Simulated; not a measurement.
# Mg3Sb2 (P-3m1): a series of runs

One crystal, Mg3Sb2, is run at these levels: LDA, PBE; tasks: relaxation of cell and atoms.

Everything below comes from runs of the program. Logs are shortened: lines on timing, memory, paths and dates and some standing lists are left out, and cuts for length are marked.

### Step 1. Starting point

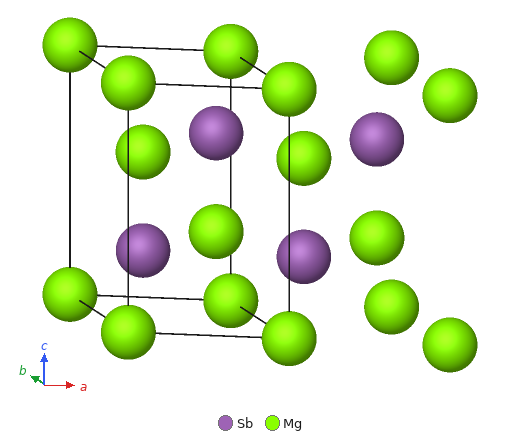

The structure, seen slightly off an axis (antimony purple, magnesium green).

### Step 2. Relaxation of cell and atoms, LDA

input.yaml reads:

```yaml
crystal:
  lattice:
    - [4.582, 0.0, 0.0]
    - [-2.291, 3.9681284001, 0.0]
    - [0.0, 0.0, 7.244]
  atoms:
    - { symbol: Sb, position: [0.6666666667, 0.3333333333, 0.765] }
    - { symbol: Sb, position: [0.3333333333, 0.6666666667, 0.235] }
    - { symbol: Mg, position: [0.0, 0.0, 0.0] }
    - { symbol: Mg, position: [0.6666666667, 0.3333333333, 0.37] }
    - { symbol: Mg, position: [0.3333333333, 0.6666666667, 0.63] }
hamiltonian:
  xc: lda
  pseudopotentials: { kind: paw }
kpoints:
  mp_grid: { grid: [7, 7, 4] }
scf:
  occupations: { method: fermi_dirac, width: 0.05 }
output:
  forces: true
  stress: true
  eigenvalues: true
relax:
  f_tol: 0.01
  max_steps: 40
  cell: { stress_tol: 0.05 }
```

Potentials or basis: built-in PAW.

Started as:

```sh
$ dft run input.yaml --threads 2 --pin off --max-ram 5632MiB --backend cpu --events-out ev --progress --plain --runs-dir out
```

The program printed:

```text
Warning: RAYON_NUM_THREADS=2 ignored (pool sized by the plan → 2); use --threads N
Engine: dft, aarch64-unknown-linux-gnu
Pseudopotentials: kind: paw
Pseudopotential: Sb, paw, valence charge 15, recommended cutoff 420 eV (normal), Sb.paw
Pseudopotential: Mg, paw, valence charge 10, recommended cutoff 420 eV (normal), Mg.paw
Functional definition: SPW92
  exchange = slater_x
  correlation = pw_c
Crystal: 5 atoms, lattice volume = 131.710 Å³
Basis set: ecut = 420 eV, 2599 PW (Γ)
Bands: 36, of which v1, the nominal top of the filled ones, is band 30 counted from 1 (29 counted from 0)
Symmetry: 12 space group operations
Space group: P-3m1 (ITA 164), of the structure as read, at distance tolerance 5.1e-5 Å
k-points: 28 of 196
Non-local potential: Sb, projectors of the file, l = 0: 2, l = 1: 2, l = 2: 2, l = 3: 2
Non-local potential: Mg, projectors of the file, l = 0: 3, l = 1: 2, l = 2: 1
PAW form: soft (Blöchl's): semilocal exchange-correlation on the pseudo side does not see the compensation charge
PAW frozen core: Sb, regenerated for the run's functional, and the local potential with it (the file was generated under x = pbe(κ = 0.804, μ = 0.2195149727645171), c = pbe(β = 0.06672455060314922))
PAW frozen core: Mg, regenerated for the run's functional, and the local potential with it (the file was generated under x = pbe(κ = 0.804, μ = 0.2195149727645171), c = pbe(β = 0.06672455060314922))
PAW one-centre angular grid: Sb, 590 points (default); XC on 64 Gauss nodes
PAW one-centre angular grid: Mg, 110 points (default); XC on 64 Gauss nodes
Initial density: superposition of atomic densities (neutral atoms: chi_scale 0, normalization atom), corrected by the library's trained network
Initial wavefunctions: pseudopotential atomic-orbital guess
Functional: x = slater, c = lda
SCF iter   1: F=—  HF=-18378.416037 eV  |F-HF|=—  |Δ(HF+E_count)|=         —  Δρ=6.83e-3  dr2=2.64e-2  ethr=1.77e-3  ⟨swp⟩=8.3  Hψ=4493  notcnv=0  defer=1
preconditioner: auto → Resta (q_TF=auto, 2.393 Å⁻¹)  ε∞=4.3  [insulator: Δε(μ)=0.289 eV  Ē_g=7.169 eV  σ=0.050 eV  W_gap=0.86  n_scr=34 (ndim 8)  ℏωp=12.9 eV  f_vac=0.023  D(μ)=0.06/eV (n_scr^D=0)  ε∞_Penn≈4.3]
SCF iter   2: F=—  HF=-18378.402178 eV  |F-HF|=—  |Δ(HF+E_count)|=   1.39e-2  Δρ=2.95e-3  dr2=5.82e-3  ethr=4.40e-5  ⟨swp⟩=2.0  Hψ=2211  notcnv=0  defer=28
SCF iter   3: F=—  HF=-18378.400889 eV  |F-HF|=—  |Δ(HF+E_count)|=   1.29e-3  Δρ=7.33e-4  dr2=6.36e-4  ethr=9.70e-6  ⟨swp⟩=3.0  Hψ=2012  notcnv=0  defer=28
SCF iter   4: F=—  HF=-18378.400844 eV  |F-HF|=—  |Δ(HF+E_count)|=   4.56e-5  Δρ=1.24e-4  dr2=4.68e-5  ethr=1.06e-6  ⟨swp⟩=2.0  Hψ=1056  notcnv=0  defer=28
SCF iter   5: F=—  HF=-18378.400834 eV  |F-HF|=—  |Δ(HF+E_count)|=   9.18e-6  Δρ=4.46e-5  dr2=2.25e-6  ethr=7.79e-8  ⟨swp⟩=2.0  Hψ=1450  notcnv=0  defer=28
SCF iter   6: F=—  HF=-18378.400834 eV  |F-HF|=—  |Δ(HF+E_count)|=   7.12e-8  Δρ=9.10e-6  dr2=1.17e-7  ethr=3.75e-9  ⟨swp⟩=2.0  Hψ=1482  notcnv=0  defer=28
SCF iter   7: F=-18378.400834 eV  HF=-18378.400834 eV  |F-HF|=4.21e-9  |Δ(HF+E_count)|=   8.16e-9  Δρ=2.90e-6  dr2=1.93e-8  ethr=1.67e-10  ⟨swp⟩=8.8  Hψ=4285  notcnv=0
SCF 1 converged in 7 iterations: F = -18378.400834 eV  dr2 = 1.93e-8
relax step   1: F+E_penalty+E_count = -18378.40083442 eV  Δ(F+E_penalty+E_count) = +0.000e0 eV  max|allowed force component| = 3.466e-1 eV/Å  Δτ_max = 0.0000 Å  P = -1.972 GPa  Ω = 131.710 Å³  (7 SCF iters, dr2 threshold 1.00e-7 eV, accepted)
Crystal: 5 atoms, lattice volume = 123.476 Å³
Basis set: ecut = 420 eV, 2417 PW (Γ)
Initial density: handed on by an earlier stage of this run
Initial wavefunctions: those handed on with the density
iter 1 solved again at ethr=3.54e-5 eV; its pass at ethr=3.10e-3 eV (dr2=2.12e-2 eV) is discarded
SCF iter   1: F=—  HF=-18378.472940 eV  |F-HF|=—  |Δ(HF+E_count)|=         —  Δρ=4.59e-3  dr2=2.20e-2  ethr=3.54e-5  ⟨swp⟩=2.1  Hψ=5757  notcnv=0
preconditioner: auto → Resta (q_TF=auto, 2.419 Å⁻¹)  ε∞=4.3  [insulator: Δε(μ)=0.217 eV  Ē_g=7.358 eV  σ=0.050 eV  W_gap=0.62  n_scr=34 (ndim 8)  ℏωp=13.4 eV  f_vac=0.019  D(μ)=0.22/eV (n_scr^D=0)  ε∞_Penn≈4.3]
SCF iter   2: F=—  HF=-18378.466122 eV  |F-HF|=—  |Δ(HF+E_count)|=   6.82e-3  Δρ=2.33e-3  dr2=5.49e-3  ethr=3.54e-5  ⟨swp⟩=2.1  Hψ=1543  notcnv=0
SCF iter   3: F=—  HF=-18378.464607 eV  |F-HF|=—  |Δ(HF+E_count)|=   1.51e-3  Δρ=3.94e-4  dr2=1.34e-4  ethr=9.15e-6  ⟨swp⟩=2.0  Hψ=1561  notcnv=0
[... 24 lines left out ...]
relax step   4: F+E_penalty+E_count = -18378.47712282 eV  Δ(F+E_penalty+E_count) = -1.449e-4 eV  max|allowed force component| = 3.584e-3 eV/Å  Δτ_max = 0.0028 Å  P = -0.012 GPa  Ω = 124.702 Å³  energy of the carried Pulay correction = +7.489e-4 eV  (4 SCF iters, dr2 threshold 2.78e-8 eV, accepted)
Initial wavefunctions: pseudopotential atomic-orbital guess (no wavefunctions were taken with the density)
iter 1 solved again at ethr=2.52e-7 eV; its pass at ethr=3.10e-3 eV (dr2=1.51e-4 eV) is discarded
SCF iter   1: F=—  HF=-18378.476347 eV  |F-HF|=—  |Δ(HF+E_count)|=         —  Δρ=3.94e-5  dr2=2.74e-7  ethr=2.52e-7  ⟨swp⟩=3.4  Hψ=7217  notcnv=0
preconditioner: auto → Resta (q_TF=auto, 2.415 Å⁻¹)  ε∞=4.3  [insulator: Δε(μ)=0.202 eV  Ē_g=7.352 eV  σ=0.050 eV  W_gap=0.68  n_scr=34 (ndim 8)  ℏωp=13.3 eV  f_vac=0.020  D(μ)=0.11/eV (n_scr^D=0)  ε∞_Penn≈4.3]
SCF iter   2: F=—  HF=-18378.476347 eV  |F-HF|=—  |Δ(HF+E_count)|=   6.45e-7  Δρ=1.94e-5  dr2=6.01e-8  ethr=4.57e-10  ⟨swp⟩=2.3  Hψ=1691  notcnv=0
SCF iter   3: F=—  HF=-18378.476347 eV  |F-HF|=—  |Δ(HF+E_count)|=   4.41e-8  Δρ=1.77e-6  dr2=2.51e-9  ethr=1.00e-10  ⟨swp⟩=2.4  Hψ=1388  notcnv=0
SCF iter   4: F=—  HF=-18378.476347 eV  |F-HF|=—  |Δ(HF+E_count)|=  6.26e-10  Δρ=3.69e-7  dr2=2.83e-10  ethr=4.19e-12  ⟨swp⟩=2.0  Hψ=1512  notcnv=0
SCF iter   5: F=-18378.476347 eV  HF=-18378.476347 eV  |F-HF|=7.28e-12  |Δ(HF+E_count)|=  7.28e-12  Δρ=1.13e-7  dr2=2.48e-11  ethr=1.00e-12  ⟨swp⟩=6.2  Hψ=4278  notcnv=0
SCF 5 converged in 5 iterations: F = -18378.476347 eV  dr2 = 2.48e-11
relax step   5: F+E_penalty+E_count = -18378.47634685 eV  Δ(F+E_penalty+E_count) = +7.760e-4 eV  max|allowed force component| = 3.586e-3 eV/Å  Δτ_max = 0.0000 Å  P = -0.011 GPa  Ω = 124.702 Å³  stress off target by 1.23e-2 GPa  SCF on the basis re-selected at this cell (its energy is not comparable with the rows above)  (5 SCF iters)
basis re-selected at this cell: Δ(F+E_penalty+E_count) = +7.760e-4 eV, ΔP = +0.001 GPa vs the last step (what re-selecting the basis moved, of the pressure what is left beyond the Pulay correction that the steps carried, after the strain that the cell walked since its last selection, with what the two solves' SCF thresholds leave and, on support functions, any second-order correction that the steps lacked; it is no measure of the basis error at this ecutwfc). The dense FFT grid was sized anew with the basis: this SCF ran on 32×32×48 points, the steps before it on 32×32×50, so part of this shift can come from that change (see relax.cell in the input reference). This SCF's stress stands 1.23e-2 GPa from its target on what of the cell is left free (relax.cell.stress_tol is 5.00e-2 GPa) and its largest allowed force component is 3.59e-3 eV/Å (relax.f_tol is 1.00e-2 eV/Å): within both
SCF converged after 5 iterations
Free energy (F): -18378.476347 eV
Harris-Foulkes:  -18378.476347 eV  (|F-HF|=7.28e-12)
Internal energy: -18378.475282 eV  (E = F + TS)
E sigma→0 (E₀):  -18378.475814 eV
Entropy (-TS):   -0.001065 eV (-0.213 meV/atom)
Fermi energy:    7.713529 eV
--- Per-component energies (eV) ---
  E_band       = -1407.091342
  E_kinetic    = 649.202310
  E_local      = -8181.088173  (includes V_loc(G=0)·N_el)
  E_nonlocal   = 1024.149539
  E_hartree    = 3246.892665
  E_xc         = -363.577968
  E_vxc        = -308.966222  (∫ρ·V_xc dr)
  E_paw        = -9670.974400  (= ΣΔE_a)
  E_vpaw       = -1084.174121  (= ΣTr[D̂ρ^β])
  E_aug_tail   = -0.000001  (compensation charges beyond the density's cutoff)
  E_ewald      = -5084.648339
  E_core_change = 1.569085  (= ΣΔE_core)
  E_smearing   = -0.001065  (= −TS)
  E_closure    = 0.000000  (closes the sum)
  Σ components = -18378.476347   (vs F -18378.476347, Δ=0.00e0)
--- Forces (eV/Å), atoms counted from 1 ---
  atom   1  Sb    -0.00000000     0.00000000    -0.00154094
  atom   2  Sb     0.00000000    -0.00000000     0.00154094
  atom   3  Mg    -0.00000000     0.00000000     0.00000000
  atom   4  Mg     0.00000000    -0.00000000    -0.00358600
  atom   5  Mg     0.00000000     0.00000000     0.00358600
  max |Σ_I F_I| component: 1.16e-17 eV/Å
--- Stress (GPa, compression-positive) ---
       -0.012295       0.000000      -0.000000
       -0.000000      -0.012295      -0.000000
       -0.000000      -0.000000      -0.009892
  P = ⅓ Tr σ = -0.0115 GPa (-0.115 kbar)
--- Band table (eV; the first three rows and the last of 28) ---
  k-point 0: bands = ["-68.5225", "-67.9229", "-67.9215", "-35.9507", "-35.9441", "-35.9441", "-35.3538", "-35.3538", "-35.3513", "-35.3472", "-35.3472", "-35.3445", "-20.5589", "-20.5589", "-20.5589", "-20.5589", "-20.5512", "-20.5509", "-20.5362", "-20.5362", "-20.5321", "-20.5321", "-2.9836", "-1.6357", "2.5118", "6.4895", "6.4895", "7.2277", "7.2277", "7.6640", "8.8506", "8.8794", "10.7296", "10.7296", "11.5364", "11.7932"]
  k-point 1: bands = ["-68.5225", "-67.9229", "-67.9215", "-35.9507", "-35.9441", "-35.9441", "-35.3538", "-35.3538", "-35.3513", "-35.3472", "-35.3472", "-35.3445", "-20.5593", "-20.5593", "-20.5585", "-20.5585", "-20.5512", "-20.5509", "-20.5362", "-20.5362", "-20.5321", "-20.5321", "-2.8483", "-1.9086", "3.0939", "6.2686", "6.5904", "6.5904", "7.1163", "7.1163", "9.0484", "9.6481", "10.4923", "10.4923", "11.5077", "11.5333"]
  k-point 2: bands = ["-68.5225", "-67.9229", "-67.9215", "-35.9507", "-35.9441", "-35.9441", "-35.3538", "-35.3538", "-35.3513", "-35.3472", "-35.3472", "-35.3445", "-20.5595", "-20.5595", "-20.5583", "-20.5583", "-20.5512", "-20.5509", "-20.5362", "-20.5362", "-20.5321", "-20.5321", "-2.5664", "-2.3111", "4.4863", "4.5049", "6.8386", "6.8386", "6.8553", "6.8553", "9.4293", "9.5734", "10.3722", "10.3722", "11.2198", "11.2198"]
  k-point 27: bands = ["-68.5225", "-67.9223", "-67.9220", "-35.9507", "-35.9443", "-35.9442", "-35.3550", "-35.3543", "-35.3537", "-35.3464", "-35.3447", "-35.3444", "-20.5600", "-20.5592", "-20.5588", "-20.5575", "-20.5496", "-20.5493", "-20.5350", "-20.5337", "-20.5331", "-20.5317", "-1.5102", "-1.4581", "3.0360", "3.1080", "3.8199", "4.3754", "6.5194", "6.5654", "9.3562", "9.4712", "10.3831", "10.4614", "11.9767", "12.2532"]
--- Relaxed structure (4 steps of the walk, 4 accepted, 1 SCFs on fresh bases) ---
  F+E_penalty+E_count = -18378.47634685 eV   max|allowed force component| = 3.586e-3 eV/Å   (the final SCF, on the basis selected at the relaxed cell)
  cell:  # Å, volume = 124.7023 Å³
    - [4.501081739177328, 2.7750819040608733e-33, -2.1451280661790463e-17]
    - [-2.250540869588664, 3.8980511306378096, 1.0725640330895232e-17]
    - [-3.3913809933391356e-17, -6.580977732361101e-33, 7.1073858304248825]
  atoms:
    - { symbol: Sb, position: [0.6666666666666667, 0.3333333333333333, 0.7755569384588198] }
    - { symbol: Sb, position: [0.3333333333333333, 0.6666666666666666, 0.22444306154118032] }
    - { symbol: Mg, position: [-9.917906826093123e-35, -6.875787473172423e-35, -1.1973519298569903e-20] }
    - { symbol: Mg, position: [0.6666666666666667, 0.3333333333333333, 0.3676060207586135] }
    - { symbol: Mg, position: [0.3333333333333333, 0.6666666666666666, 0.6323939792413865] }
```

Wall time 22 s (2 threads of Arm Neoverse V1, shared host); peak memory 0.43 GiB.

What came out:

```
Free energy                  : -18378.4763 eV
Relaxed volume               : 24.94 Å³/atom
Relaxed cell                 : a = 4.501 Å, b = 4.501 Å, c = 7.107 Å, α = 90.00°, β = 90.00°, γ = 120.00°
Space group after relaxing   : P-3m1 (No. 164)
Energy gained by relaxing    : 15.1 meV/atom
Ionic steps                  : 5
Pressure after relaxing      : 0.0 GPa
Largest force after relaxing : 0.004 eV/Å
Band gap on the k mesh       : 0.20 eV, indirect (least direct gap 1.19 eV)
```

Forces in eV/Å, atoms in the order of the input:
```
Sb   0.000  0.000 -0.002
Sb   0.000  0.000  0.002
Mg   0.000  0.000  0.000
Mg   0.000  0.000 -0.004
Mg   0.000  0.000  0.004
```

The path:
| step | energy change (eV) | largest force (eV/Å) | volume (Å³) |
| --- | --- | --- | --- |
| 1 | 0.0000 | 0.3466 | 131.71 |
| 2 | -0.0638 | 0.2644 | 123.48 |
| 3 | -0.0761 | 0.0139 | 124.91 |
| 4 | -0.0763 | 0.0036 | 124.70 |
| 5 | -0.0755 | 0.0036 | 124.70 |

Final structure:
```
CELL_PARAMETERS angstrom
4.50108 0.00000 0.00000
-2.25054 3.89805 0.00000
0.00000 0.00000 7.10739
ATOMIC_POSITIONS crystal
Sb 0.66667 0.33333 0.77556
Sb 0.33333 0.66667 0.22444
Mg 0.00000 0.00000 0.00000
Mg 0.66667 0.33333 0.36761
Mg 0.33333 0.66667 0.63239
```

Levels at points of the mesh, in eV from the valence-band top:
```csv
k point,band 28,band 29,band 30,band 31,band 32,band 33
"(0.00, 0.00, 0.00)",-0.44,-0.44,0.00,1.19,1.22,3.07
"(0.00, 0.00, -0.50)",-0.83,-0.81,-0.81,1.77,1.91,2.71
```

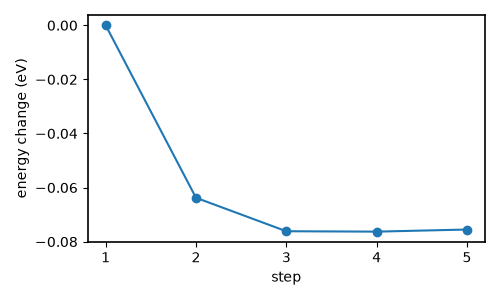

Energy along the run.

Caveat: odd divisions of the mesh miss points on the zone boundary, where band edges often lie, so the gap on the mesh can be too wide; the plane-wave basis is chosen anew once the cell has moved, so the energies of steps on either side of that aren't comparable; spin-orbit coupling is left out, which moves the levels of the heavy elements.

### Step 3. Relaxation of cell and atoms, PBE

input.yaml, as its differences from that of step 2:

```diff
@@ -12,3 +12,3 @@
 hamiltonian:
-  xc: lda
+  xc: pbe
   pseudopotentials: { kind: paw }
```

Potentials or basis: built-in PAW.

Started as:

```sh
$ dft run input.yaml --threads 2 --pin off --max-ram 5632MiB --backend cpu --events-out ev --progress --plain --runs-dir out
```

The program printed:

```text
Warning: RAYON_NUM_THREADS=2 ignored (pool sized by the plan → 2); use --threads N
[... 4 set-up lines as earlier in the session ...]
Functional definition: PBE
  parameter kappa = 0.804
  parameter beta = 0.06672455060314922
  exchange = pbe_x(kappa = kappa, mu = beta*pi^2/3)
  correlation = pbe_c(beta = beta)
Crystal: 5 atoms, lattice volume = 131.710 Å³
Basis set: ecut = 420 eV, 2599 PW (Γ), exchange–correlation on 64×64×100 points (8 copies of the dense FFT grid, shifted against one another)
[... 101 lines left out ...]
        0.010198       0.000000       0.000000
       -0.000000       0.010198      -0.000000
        0.000000      -0.000000      -0.012874
  P = ⅓ Tr σ = 0.0025 GPa (0.025 kbar)
--- Band table (eV; the first three rows and the last of 28) ---
  k-point 0: bands = ["-69.8079", "-69.1356", "-69.1347", "-36.5656", "-36.5585", "-36.5585", "-35.8926", "-35.8926", "-35.8907", "-35.8876", "-35.8876", "-35.8855", "-21.0587", "-21.0587", "-21.0584", "-21.0584", "-21.0550", "-21.0549", "-21.0400", "-21.0400", "-21.0374", "-21.0374", "-3.0660", "-1.8462", "2.3237", "6.0904", "6.0904", "6.7807", "6.7807", "7.1771", "8.1890", "8.3584", "10.2180", "10.2180", "11.0190", "11.2301"]
  k-point 1: bands = ["-69.8079", "-69.1356", "-69.1347", "-36.5656", "-36.5585", "-36.5585", "-35.8926", "-35.8926", "-35.8907", "-35.8876", "-35.8876", "-35.8855", "-21.0588", "-21.0588", "-21.0583", "-21.0583", "-21.0550", "-21.0549", "-21.0400", "-21.0400", "-21.0374", "-21.0374", "-2.9399", "-2.0894", "2.8580", "5.8307", "6.1845", "6.1845", "6.6769", "6.6769", "8.5210", "9.0195", "9.9916", "9.9916", "10.9250", "11.0152"]
  k-point 2: bands = ["-69.8079", "-69.1356", "-69.1347", "-36.5656", "-36.5585", "-36.5585", "-35.8926", "-35.8926", "-35.8906", "-35.8876", "-35.8876", "-35.8855", "-21.0589", "-21.0589", "-21.0582", "-21.0582", "-21.0550", "-21.0549", "-21.0401", "-21.0401", "-21.0374", "-21.0374", "-2.6709", "-2.4625", "4.1249", "4.2021", "6.4017", "6.4017", "6.4483", "6.4483", "8.9165", "8.9708", "9.8728", "9.8728", "10.7303", "10.7303"]
  k-point 27: bands = ["-69.8079", "-69.1353", "-69.1351", "-36.5656", "-36.5587", "-36.5586", "-35.8934", "-35.8929", "-35.8925", "-35.8870", "-35.8857", "-35.8855", "-21.0595", "-21.0589", "-21.0587", "-21.0576", "-21.0537", "-21.0535", "-21.0391", "-21.0384", "-21.0379", "-21.0369", "-1.7231", "-1.6836", "2.8134", "2.8873", "3.5730", "4.1067", "6.0993", "6.1568", "8.8320", "8.9860", "9.8742", "9.9202", "11.4084", "11.7074"]
--- Relaxed structure (4 steps of the walk, 4 accepted, 1 SCFs on fresh bases) ---
  F+E_penalty+E_count = -18742.27385094 eV   max|allowed force component| = 1.761e-3 eV/Å   (the final SCF, on the basis selected at the relaxed cell)
  cell:  # Å, volume = 132.9963 Å³
    - [4.597197105084654, 9.250273013536245e-34, 3.769269465533644e-18]
    - [-2.298598552542327, 3.981289479207591, -1.8846347327668223e-18]
    - [5.959098212235781e-18, -4.204513551230703e-33, 7.26645757512725]
  atoms:
    - { symbol: Sb, position: [0.6666666666666666, 0.3333333333333333, 0.7743469153804489] }
    - { symbol: Sb, position: [0.3333333333333333, 0.6666666666666666, 0.2256530846195512] }
    - { symbol: Mg, position: [-6.338167957784097e-35, -2.5885317546060876e-35, 4.636507688359277e-69] }
    - { symbol: Mg, position: [0.6666666666666666, 0.3333333333333333, 0.36754936632091734] }
    - { symbol: Mg, position: [0.3333333333333333, 0.6666666666666666, 0.6324506336790828] }
```

It took 23 s on 2 threads of Arm Neoverse V1, shared host; peak memory 0.45 GiB.

Results:

| Item | Value |
| --- | --- |
| Free energy | -18742.2739 eV |
| Relaxed volume | 26.60 Å³/atom |
| Relaxed cell | a = 4.597 Å, b = 4.597 Å, c = 7.266 Å, α = 90.00°, β = 90.00°, γ = 120.00° |
| Space group after relaxing | P-3m1 (No. 164) |
| Energy gained by relaxing | 7.5 meV/atom |
| Ionic steps | 5 |
| Pressure after relaxing | 0.0 GPa |
| Band gap on the k mesh | 0.21 eV, indirect (least direct gap 1.01 eV) |

The path:
```tsv
step	energy change (eV)	largest force (eV/Å)	volume (Å³)
1	0.0000	0.4784	131.71
2	-0.0113	0.3655	133.58
3	-0.0370	0.0290	133.13
4	-0.0372	0.0018	133.00
5	-0.0373	0.0018	133.00
```

Final structure:
```xyz
5
Lattice="4.5972 0.0000 0.0000 -2.2986 3.9813 0.0000 0.0000 0.0000 7.2665" Properties=species:S:1:pos:R:3 pbc="T T T"
Sb    2.2986    1.3271    5.6268
Sb    0.0000    2.6542    1.6397
Mg    0.0000    0.0000    0.0000
Mg    2.2986    1.3271    2.6708
Mg    0.0000    2.6542    4.5957
```

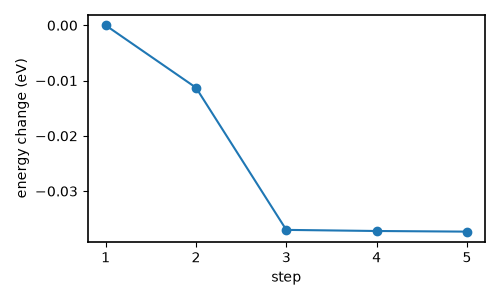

Energy along the run.

Caveat: odd divisions of the mesh miss points on the zone boundary, where band edges often lie, so the gap on the mesh can be too wide; the plane-wave basis is chosen anew once the cell has moved, so the energies of steps on either side of that aren't comparable; spin-orbit coupling is left out, which moves the levels of the heavy elements. A k mesh can miss the band edges.
